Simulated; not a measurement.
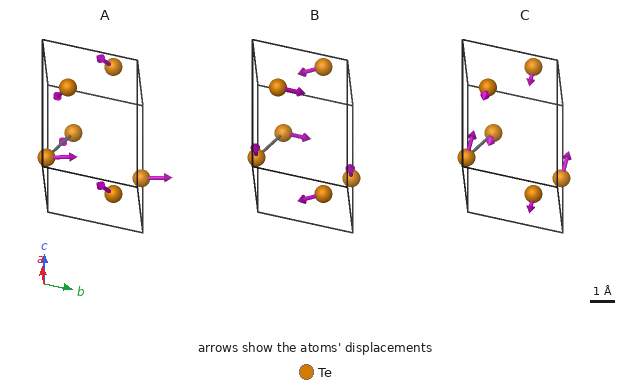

Three optical modes of solid Te at the zone centre, in no order (one member of each degenerate set). The purple arrows are the displacements of the atoms (eigenvector over the root of the mass), of arbitrary overall length and sign. Style: ball-and-stick. Shown: the cell of the calculation, from a free direction.

Method: DFT PBE, scalar-relativistic, plane waves, PAW. Set-up: plane-wave cutoff 420 eV; k-point mesh 12 × 12 × 6; occupations gaussian; smearing width 0.01 eV; no spin polarisation.

Frequencies are those without the non-analytic (LO–TO) term.

> Rank the modes by frequency, softest first.

A (84 cm⁻¹), B (108 cm⁻¹), C (129 cm⁻¹). A, A₂: Atoms of one kind move against one another, with no net shift of their sublattice; the Te–Te bond lengths don't change to first order, so for these it is a bending, tilting or sliding motion. B, A₁: Atoms of one kind move against one another, with no net shift of their sublattice. C, E: Atoms of one kind move against one another, with no net shift of their sublattice; of the bonds it mainly stretches Te–Te, some lengthening while others shorten.

Run time: the PBE phonon run behind this took 4 min on one thread of Intel Xeon Platinum 8375C (Ice Lake), with a peak memory of 2.1 GiB. Command: `dft run input.yaml --threads 1 --pin off --max-ram 3072MiB --backend cpu --events-out ev --progress --plain --runs-dir out`. The host was shared, so the time is rough. The program was a development build.
